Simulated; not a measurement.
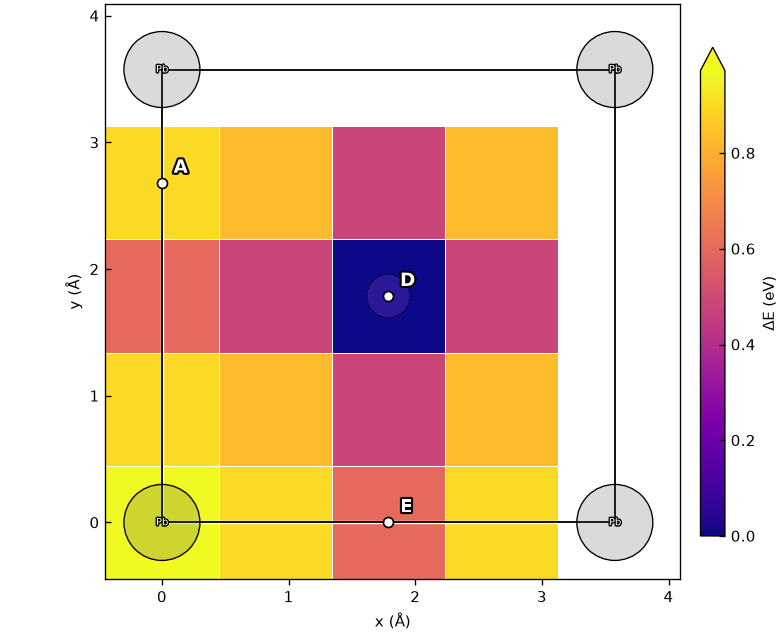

Cu on a LiPb(100) slab cut from the Pm-3m phase (6 atoms of substrate and one adsorbate in a 1 × 1 cell). One Cu atom a 1 × 1 cell is placed over a mesh of places on the rigid (1 0 0) surface, and only its height is relaxed. Places are given modulo a cell vector. The map is drawn in real space over the plane of the surface. The grid has 4 × 4 points. Energies: eV, counted from the lowest grid point. With one adsorbate in each 1 × 1 cell, its nearest image is 3.6 Å away, so neighbouring adsorbates interact. All numbers below come from an electronic-structure code, DFT PBE, scalar-relativistic, plane waves, PAW.

Drawn: one coloured cell a grid point, labelled circles for the atoms of the top layer and small ones for the second layer, the outline of one cell of the plane, one colour for all values above the top of the scale, lettered points.

**Rank the lettered points by energy, lowest first.**

D (0.00 eV), E (0.60 eV), A (0.90 eV).
